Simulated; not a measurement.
## Two runs on Sr₂Ti₃O₈

System: Sr₂Ti₃O₈ (slab, 26 atoms in the cell).
Method of run A: DFT PBEsol, scalar-relativistic, plane waves, PAW, no spin polarisation.

The structure derives from an entry of the Crystallography Open Database. Text and figures count atoms from 1; the logs count them from 0 in places.

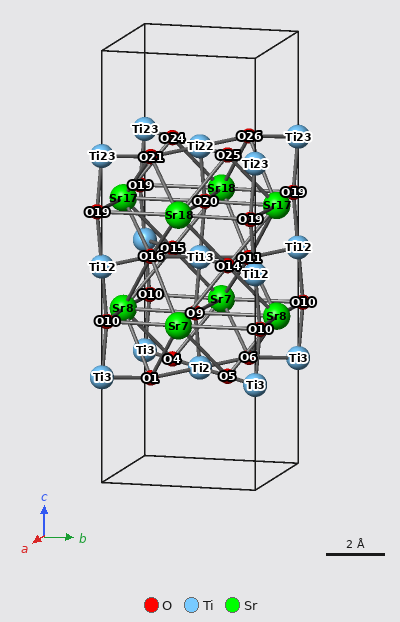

The structure (ball-and-stick view of the cell of the calculation, with the vacuum cut short, seen slightly off an axis; atoms are numbered from 1 in the order of the input). An atom can appear more than once, as a periodic image.

Input, run A:
```yaml
crystal:
  lattice:
    - [5.5043380451, 0.0, 0.0]
    - [0.0344432879, 5.5042302799, 0.0]
    - [0.0, 0.0, 23.1424098445]
  atoms:
    - { symbol: O, position: [0.75, 0.25, 0.3240803378] }
    - { symbol: Ti, position: [0.5, 0.5, 0.3323442488] }
    - { symbol: Ti, position: [0.0, 0.0, 0.3323442488] }
    - { symbol: O, position: [0.25, 0.25, 0.3323442488] }
    - { symbol: O, position: [0.75, 0.75, 0.3323442488] }
    - { symbol: O, position: [0.25, 0.75, 0.3406081599] }
    - { symbol: Sr, position: [0.0, 0.5, 0.4161721244] }
    - { symbol: Sr, position: [0.5, 0.0, 0.4161721244] }
    - { symbol: O, position: [0.5246454743, 0.4753545257, 0.4161721244] }
    - { symbol: O, position: [0.9753545257, 0.0246454743, 0.4161721244] }
    - { symbol: O, position: [0.25, 0.75, 0.491736089] }
    - { symbol: Ti, position: [0.0, 0.0, 0.5] }
    - { symbol: Ti, position: [0.5, 0.5, 0.5] }
    - { symbol: O, position: [0.75, 0.75, 0.5] }
    - { symbol: O, position: [0.25, 0.25, 0.5] }
    - { symbol: O, position: [0.75, 0.25, 0.508263911] }
    - { symbol: Sr, position: [0.5, 0.0, 0.5838278756] }
    - { symbol: Sr, position: [0.0, 0.5, 0.5838278756] }
    - { symbol: O, position: [0.0246454743, 0.9753545257, 0.5838278756] }
    - { symbol: O, position: [0.4753545257, 0.5246454743, 0.5838278756] }
    - { symbol: O, position: [0.75, 0.25, 0.6593918401] }
    - { symbol: Ti, position: [0.5, 0.5, 0.6676557512] }
    - { symbol: Ti, position: [0.0, 0.0, 0.6676557512] }
    - { symbol: O, position: [0.25, 0.25, 0.6676557512] }
    - { symbol: O, position: [0.75, 0.75, 0.6676557512] }
    - { symbol: O, position: [0.25, 0.75, 0.6759196622] }
basis:
  ecutwfc: 420
kpoints:
  mp_grid: { grid: [2, 2, 1] }
hamiltonian:
  xc: pbesol
scf:
  occupations: { method: gaussian, width: 0.05 }
output:
  forces: true
  stress: true
  eigenvalues: true
efield:
  axis: 3
  dipole_correction: true
  ramp_width: 0.04
```

Command:
```bash
dft run input.yaml --threads 4 --pin off --max-ram 10240MiB --backend cpu --events-out ev --progress --plain --runs-dir out
```

Hardware: 4 threads of Intel Xeon (Granite Rapids), 32 GiB of memory available, shared host.

Output, shortened to warnings, some set-up lines, iterations and results (run A):
```
Basis set: ecut = 420 eV, 13649 PW (Γ), exchange–correlation on 80×80×320 points (8 copies of the dense FFT grid, shifted against one another)
Symmetry: 4 space group operations
k-points: 3 of 4
Initial density: superposition of atomic densities (neutral atoms: chi_scale 0, normalization atom), corrected by the library's trained network
[...]
SCF iter   1: F=—  HF=-37823.542480 eV  |F-HF|=—  |Δ(HF+E_count)|=         —  Δρ=9.37e-3  dr2=5.07e-1  ethr=1.77e-3  p=0.000 e·Å  D=2.63e-13 V/Å  ΔV_dip=-0.00 eV  …
SCF iter   2: F=—  HF=-37823.456193 eV  |F-HF|=—  |Δ(HF+E_count)|=   8.63e-2  Δρ=5.16e-3  dr2=2.08e-1  ethr=2.44e-4  p=0.000 e·Å  D=2.44e-5 V/Å  ΔV_dip=-0.00 eV  …
SCF iter   3: F=—  HF=-37823.423032 eV  |F-HF|=—  |Δ(HF+E_count)|=   3.32e-2  Δρ=1.62e-3  dr2=1.89e-2  ethr=1.00e-4  p=0.000 e·Å  D=1.04e-5 V/Å  ΔV_dip=-0.00 eV  …
SCF iter   4: F=—  HF=-37823.420662 eV  |F-HF|=—  |Δ(HF+E_count)|=   2.37e-3  Δρ=5.80e-4  dr2=2.49e-3  ethr=9.10e-6  p=-0.000 e·Å  D=-2.48e-6 V/Å  ΔV_dip=0.00 eV  …
SCF iter   5: F=—  HF=-37823.420644 eV  |F-HF|=—  |Δ(HF+E_count)|=   1.81e-5  Δρ=3.33e-4  dr2=7.21e-4  ethr=1.20e-6  p=-0.000 e·Å  D=-9.46e-7 V/Å  ΔV_dip=0.00 eV  …
SCF iter   6: F=—  HF=-37823.420679 eV  |F-HF|=—  |Δ(HF+E_count)|=   3.48e-5  Δρ=6.06e-5  dr2=2.46e-5  ethr=3.47e-7  p=0.000 e·Å  D=1.10e-6 V/Å  ΔV_dip=-0.00 eV  …
SCF iter   7: F=—  HF=-37823.420324 eV  |F-HF|=—  |Δ(HF+E_count)|=   3.55e-4  Δρ=3.71e-5  dr2=8.39e-6  ethr=1.18e-8  p=-0.000 e·Å  D=-5.22e-7 V/Å  ΔV_dip=0.00 eV  …
SCF iter   8: F=—  HF=-37823.420327 eV  |F-HF|=—  |Δ(HF+E_count)|=   3.28e-6  Δρ=1.76e-5  dr2=1.95e-6  ethr=4.03e-9  p=-0.000 e·Å  D=-5.87e-7 V/Å  ΔV_dip=0.00 eV  …
SCF iter   9: F=—  HF=-37823.420328 eV  |F-HF|=—  |Δ(HF+E_count)|=   5.92e-7  Δρ=5.34e-6  dr2=2.19e-7  ethr=9.37e-10  p=0.000 e·Å  D=1.03e-7 V/Å  ΔV_dip=-0.00 eV  …
SCF iter  10: F=-37823.420328 eV  HF=-37823.420328 eV  |F-HF|=1.73e-8  |Δ(HF+E_count)|=   1.12e-7  Δρ=2.87e-6  dr2=7.53e-8  ethr=4.81e-11  p=-0.000 e·Å  D=-7.40e-8 V/Å  …
SCF 1 converged in 10 iterations: F = -37823.420328 eV  dr2 = 7.53e-8
SCF converged after 10 iterations
Free energy (F): -37823.420328 eV
Harris-Foulkes:  -37823.420328 eV  (|F-HF|=1.73e-8)
Internal energy: -37823.420328 eV  (E = F + TS)
E sigma→0 (E₀):  -37823.420328 eV
Fermi energy:    2.173146 eV
Dipole field:    D = 0.000001 V/Å  (p = 0.000003 e·Å, saw-weighted, corrected)
Work function:   Φ+ = 4.2626 eV   Φ− = 4.2626 eV
Levels:          The Fermi level and band energies are counted from a zero that moves with the ramp; work functions are not
--- Per-component energies (eV) ---
  E_band       = -2999.573608
  E_kinetic    = 5404.297427
  E_local      = -174899.055951  (includes V_loc(G=0)·N_el)
  E_nonlocal   = 1608.934282
  E_hartree    = 84750.702598
  E_xc         = -2441.666715
  E_vxc        = -2883.080013  (∫ρ·V_xc dr)
  E_paw        = -19131.616038  (= ΣΔE_a)
  E_vpaw       = -1732.042001  (= ΣTr[D̂ρ^β])
  E_aug_tail   = 0.039899  (compensation charges beyond the density's cutoff)
  E_efield     = 0.000000  (sawtooth field / dipole correction)
  E_vefield    = 0.000000  (∫n·V_field dr)
  E_ewald      = 66883.005868
  E_core_change = 1.938302  (= ΣΔE_core)
  E_smearing   = -0.000000  (= −TS)
  E_closure    = -0.000000  (closes the sum)
  Σ components = -37823.420328   (vs F -37823.420328, Δ=0.00e0)
--- Forces (eV/Å), atoms counted from 1 ---
  atom   1  O      0.00000000    -0.00000000    -0.17970089
  atom   2  Ti     0.61467632    -0.61853475     2.05953054
  atom   3  Ti    -0.61467632     0.61853475     2.05953054
  atom   4  O      0.00000000    -0.00000000    -0.23920535
  atom   5  O      0.00000000    -0.00000000    -0.23920535
  atom   6  O     -0.00000000    -0.00000000    -0.44222884
  atom   7  Sr    -0.00151171    -0.00150228    -0.70481308
  atom   8  Sr     0.00151171     0.00150228    -0.70481308
  atom   9  O     -0.06784497     0.06827085    -0.77868115
  atom  10  O      0.06784497    -0.06827085    -0.77868115
  atom  11  O      0.00000000     0.00000000     0.00805159
  atom  12  Ti     0.00000004    -0.00000004     0.00000213
  atom  13  Ti    -0.00000004     0.00000004     0.00000213
  atom  14  O      0.00000000     0.00000000    -0.00000019
  atom  15  O      0.00000000    -0.00000000    -0.00000019
  atom  16  O      0.00000000    -0.00000000    -0.00805194
  atom  17  Sr    -0.00151219    -0.00150275     0.70481482
  atom  18  Sr     0.00151219     0.00150275     0.70481482
  atom  19  O     -0.06784459     0.06827046     0.77867545
  atom  20  O      0.06784459    -0.06827046     0.77867545
  atom  21  O      0.00000000     0.00000000     0.44222612
  atom  22  Ti    -0.61467600     0.61853444    -2.05952817
  atom  23  Ti     0.61467600    -0.61853444    -2.05952817
  atom  24  O      0.00000000     0.00000000     0.23920325
[...]
```

The input of run B differs as follows (lines with − go, lines with + come):
```diff
-  mp_grid: { grid: [2, 2, 1] }
+  mp_grid: { grid: [1, 1, 1] }
```

What does this change do to the results?

The free energy of run B is 413.4 meV per atom higher, which measures how much it depends on this numerical setting. The gap on the mesh goes from 0.96 to 0.39 eV. The largest force goes from 2.237 to 2.853 eV/Å. The work function goes from 4.26 to 4.33 eV. The SCF takes 12 iterations against 10. The irreducible k-points go from 3 to 1. On the same kind of shared host run B took about 0.54 times as long.

Output, shortened to warnings, some set-up lines, iterations and results (run B):
```
Basis set: ecut = 420 eV, 13649 PW (Γ), exchange–correlation on 80×80×320 points (8 copies of the dense FFT grid, shifted against one another)
Symmetry: 4 space group operations
k-points: 1
Initial density: superposition of atomic densities (neutral atoms: chi_scale 0, normalization atom), corrected by the library's trained network
[...]
SCF iter   1: F=—  HF=-37812.929524 eV  |F-HF|=—  |Δ(HF+E_count)|=         —  Δρ=1.39e-2  dr2=1.30e0  ethr=1.77e-3  p=0.000 e·Å  D=2.63e-13 V/Å  ΔV_dip=-0.00 eV  …
SCF iter   2: F=—  HF=-37812.815753 eV  |F-HF|=—  |Δ(HF+E_count)|=   1.14e-1  Δρ=1.36e-2  dr2=1.17e0  ethr=6.25e-4  p=0.000 e·Å  D=2.21e-5 V/Å  ΔV_dip=-0.00 eV  …
SCF iter   3: F=—  HF=-37812.685344 eV  |F-HF|=—  |Δ(HF+E_count)|=   1.30e-1  Δρ=3.80e-3  dr2=9.10e-2  ethr=5.65e-4  p=0.000 e·Å  D=7.12e-6 V/Å  ΔV_dip=-0.00 eV  …
SCF iter   4: F=—  HF=-37812.688682 eV  |F-HF|=—  |Δ(HF+E_count)|=   3.34e-3  Δρ=2.92e-3  dr2=7.83e-2  ethr=4.37e-5  p=-0.000 e·Å  D=-8.65e-5 V/Å  ΔV_dip=0.00 eV  …
SCF iter   5: F=—  HF=-37812.673189 eV  |F-HF|=—  |Δ(HF+E_count)|=   1.55e-2  Δρ=5.22e-4  dr2=1.62e-3  ethr=3.76e-5  p=0.000 e·Å  D=2.95e-5 V/Å  ΔV_dip=-0.00 eV  …
SCF iter   6: F=—  HF=-37812.673223 eV  |F-HF|=—  |Δ(HF+E_count)|=   3.40e-5  Δρ=2.96e-4  dr2=7.63e-4  ethr=7.81e-7  p=-0.000 e·Å  D=-2.57e-5 V/Å  ΔV_dip=0.00 eV  …
SCF iter   7: F=—  HF=-37812.673146 eV  |F-HF|=—  |Δ(HF+E_count)|=   7.73e-5  Δρ=8.57e-5  dr2=4.10e-5  ethr=3.67e-7  p=-0.000 e·Å  D=-2.92e-6 V/Å  ΔV_dip=0.00 eV  …
SCF iter   8: F=—  HF=-37812.673174 eV  |F-HF|=—  |Δ(HF+E_count)|=   2.82e-5  Δρ=5.03e-5  dr2=1.90e-5  ethr=1.97e-8  p=0.000 e·Å  D=3.88e-6 V/Å  ΔV_dip=-0.00 eV  …
SCF iter   9: F=—  HF=-37812.673177 eV  |F-HF|=—  |Δ(HF+E_count)|=   2.89e-6  Δρ=2.09e-5  dr2=2.90e-6  ethr=9.12e-9  p=-0.000 e·Å  D=-5.77e-7 V/Å  ΔV_dip=0.00 eV  …
SCF iter  10: F=—  HF=-37812.673178 eV  |F-HF|=—  |Δ(HF+E_count)|=   1.52e-6  Δρ=8.35e-6  dr2=3.45e-7  ethr=1.39e-9  p=-0.000 e·Å  D=-6.43e-7 V/Å  ΔV_dip=0.00 eV  …
SCF iter  11: F=—  HF=-37812.673179 eV  |F-HF|=—  |Δ(HF+E_count)|=   6.37e-7  Δρ=5.00e-6  dr2=1.50e-7  ethr=4.81e-11  p=0.000 e·Å  D=1.50e-7 V/Å  ΔV_dip=-0.00 eV  …
SCF iter  12: F=-37812.673179 eV  HF=-37812.673179 eV  |F-HF|=4.44e-8  |Δ(HF+E_count)|=   2.04e-7  Δρ=3.13e-6  dr2=4.81e-8  ethr=4.81e-11  p=0.000 e·Å  D=9.97e-8 V/Å  …
SCF 1 converged in 12 iterations: F = -37812.673179 eV  dr2 = 4.81e-8
SCF converged after 12 iterations
Free energy (F): -37812.673179 eV
Harris-Foulkes:  -37812.673179 eV  (|F-HF|=4.44e-8)
Internal energy: -37812.673179 eV  (E = F + TS)
E sigma→0 (E₀):  -37812.673179 eV
Entropy (-TS):   -0.000000 eV (-0.000 meV/atom)
Fermi energy:    2.180717 eV
Dipole field:    D = -0.000001 V/Å  (p = -0.000004 e·Å, saw-weighted, corrected)
Work function:   Φ+ = 4.3277 eV   Φ− = 4.3276 eV
Levels:          The Fermi level and band energies are counted from a zero that moves with the ramp; work functions are not
--- Per-component energies (eV) ---
  E_band       = -2996.723252
  E_kinetic    = 5423.531043
  E_local      = -174897.356927  (includes V_loc(G=0)·N_el)
  E_nonlocal   = 1610.469640
  E_hartree    = 84741.696910
  E_xc         = -2441.936565
  E_vxc        = -2883.240783  (∫ρ·V_xc dr)
  E_paw        = -19134.061948  (= ΣΔE_a)
  E_vpaw       = -1733.582526  (= ΣTr[D̂ρ^β])
  E_aug_tail   = 0.040499  (compensation charges beyond the density's cutoff)
  E_efield     = 0.000000  (sawtooth field / dipole correction)
  E_vefield    = 0.000000  (∫n·V_field dr)
  E_ewald      = 66883.005868
  E_core_change = 1.938302  (= ΣΔE_core)
  E_smearing   = -0.000000  (= −TS)
  E_closure    = 0.000000  (closes the sum)
  Σ components = -37812.673179   (vs F -37812.673179, Δ=0.00e0)
--- Forces (eV/Å), atoms counted from 1 ---
  atom   1  O     -0.00000000    -0.00000000    -0.81894282
  atom   2  Ti     0.84157065    -0.84685335     2.59152021
  atom   3  Ti    -0.84157065     0.84685335     2.59152021
  atom   4  O     -0.00000000     0.00000000     0.09952740
  atom   5  O      0.00000000     0.00000000     0.09952740
  atom   6  O      0.00000000     0.00000000     0.55268960
  atom   7  Sr     0.20575515     0.20447164    -0.86805500
  atom   8  Sr    -0.20575515    -0.20447164    -0.86805500
  atom   9  O      0.10293726    -0.10358341    -0.96455978
  atom  10  O     -0.10293726     0.10358341    -0.96455978
  atom  11  O      0.00000000    -0.00000000    -0.79873144
  atom  12  Ti    -0.00000010     0.00000010    -0.00000308
  atom  13  Ti     0.00000010    -0.00000010    -0.00000308
  atom  14  O      0.00000000     0.00000000     0.00000068
  atom  15  O      0.00000000     0.00000000     0.00000068
  atom  16  O      0.00000000     0.00000000     0.79873297
  atom  17  Sr     0.20575499     0.20447149     0.86805401
  atom  18  Sr    -0.20575499    -0.20447149     0.86805401
  atom  19  O      0.10293740    -0.10358355     0.96456544
  atom  20  O     -0.10293740     0.10358355     0.96456544
  atom  21  O      0.00000000    -0.00000000    -0.55268802
  atom  22  Ti    -0.84157044     0.84685313    -2.59152403
  atom  23  Ti     0.84157044    -0.84685313    -2.59152403
[...]
```

The two runs side by side:

| quantity | run A | run B |
| --- | --- | --- |
| outcome | converged | converged |
| free energy per atom (eV) | −1454.7469 | −1454.3336 |
| gap on the mesh (eV) | 0.96 | 0.39 |
| work function (eV) | 4.26 | 4.33 |
| largest force (eV/Å) | 2.237 | 2.853 |
| SCF iterations | 10 | 12 |
| irreducible k-points | 3 | 1 |
| plane waves at Γ | 13649 | 13649 |
| wall time (shared host) | 4.1 s | 2.2 s |

For run B: The mesh needn't hold the band edges, so the true gap of this method can differ. The k-point mesh may be coarse for a cell of this size, so the results may not be converged.
